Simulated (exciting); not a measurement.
# A series of single points on I

System: I (Im-3m, 1 atom in the cell).
Method: Kohn-Sham DFT of a periodic cell, PBEsol, all-electron LAPW+lo, shipped species files, no spin polarisation (exciting sodium).

The 7 runs differ only in the geometry, by an even scaling of the cell at fixed fractional positions. The structure derives from a Materials Project entry.

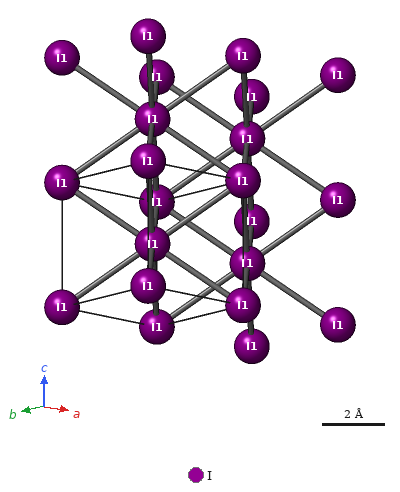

Figure 1. The structure of run 4 (ball-and-stick view of the cell 2 times as large as that of the calculation, set on its symmetry axes, repeated 2 × 1 × 2, seen at an oblique angle; atoms are numbered from 1 in the order of the input). An atom can appear more than once, as a periodic image.

**Input of run 4**
```
<input>
  <title>I</title>
  <structure speciespath="./" tshift="false">
    <crystal scale="1">
      <basevect>-3.948347357466 3.948347357466 3.948347357466</basevect>
      <basevect>3.948347357466 -3.948347357466 3.948347357466</basevect>
      <basevect>3.948347357466 3.948347357466 -3.948347357466</basevect>
    </crystal>
    <species speciesfile="I.xml" rmt="2.3">
      <atom coord="0.000000000000 0.000000000000 0.000000000000"/>
    </species>
  </structure>
  <groundstate do="fromscratch" ngridk="9 9 9" rgkmax="9" gmaxvr="14" lmaxapw="10" lmaxmat="10" lmaxvr="8" xctype="GGA_PBE_SOL" stype="Fermi Dirac" swidth="0.00183747" nempty="8" ValenceRelativity="iora*" epsengy="1e-05" epspot="1e-05" maxscl="60" tforce="true" outputlevel="normal"/>
</input>
```

Command:
```bash
OMP_NUM_THREADS=1 exciting_smp
```

Run 3 has the same physical settings and fractional positions; its lattice vectors (Å) are:
```
  -2.075352    2.075352    2.075352
   2.075352   -2.075352    2.075352
   2.075352    2.075352   -2.075352
```

**Results, with one run withheld**

| run | volume per atom (Å³) | free energy per atom, from the lowest run given (meV) |
| --- | --- | --- |
| 1 | 34.296 | 0.00 |
| 2 | 35.025 | 6.30 |
| 3 | 35.755 | ? |
| 4 | 36.485 | 25.38 |
| 5 | 37.214 | 37.81 |
| 6 | 37.944 | 50.92 |
| 7 | 38.674 | 65.88 |

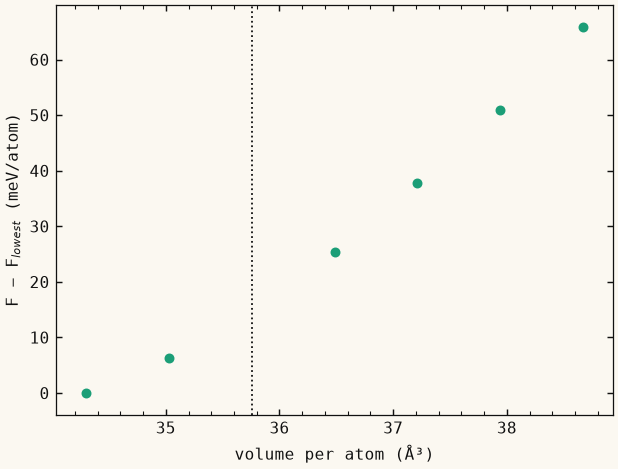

Figure 2. Free energy per atom of the runs given; the dotted line marks run 3.

What should run 3 give?

A cubic polynomial in V^(−2/3) (the Birch–Murnaghan form), fitted to the 6 runs given, misses them by at most 0.22 meV per atom. With x = V^(−2/3) − 0.09080 Å⁻², it reads F = 26.448 − 9536.9 x + 6.8037e+05 x² + 8.6584e+06 x³ (meV per atom). At run 3 it gives 14.92 meV per atom, and the run itself gives 14.74. The fit has no minimum inside this range.

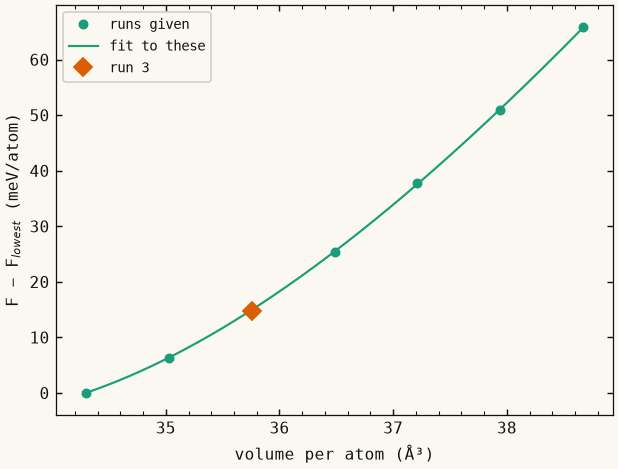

Figure 3. The fit and the withheld run.

**Some lines of the output (run 3)**
```
[...]
 Total energy                               :     -7116.08756714
 Fermi energy                               :         0.14723326
 DOS at Fermi energy (states/Ha/cell)       :        66.19821443
 Absolute change in total energy   (target) :  0.241058E-03  ( 0.100000E-04)
 Total energy                               :     -7116.08756803
 Fermi energy                               :         0.14723325
 DOS at Fermi energy (states/Ha/cell)       :        66.19823030
 Absolute change in total energy   (target) :  0.887952E-06  ( 0.100000E-04)
 Total energy                               :     -7116.08756867
 Fermi energy                               :         0.14723324
 DOS at Fermi energy (states/Ha/cell)       :        66.19823930
 Absolute change in total energy   (target) :  0.643638E-06  ( 0.100000E-04)
 Total energy                               :     -7116.08757682
 DOS at Fermi energy (states/Ha/cell)       :        66.19817997
```

Notes: The cell holds an odd number of electrons but the run has no spin polarisation.

Wall time of the runs: PBEsol single point, 31 s; PBEsol equation of state (6 runs), 29 to 39 s each. They ran on one thread of Arm Neoverse V1. This isn't a like-for-like benchmark. The hosts were shared with other jobs, which can slow a run.
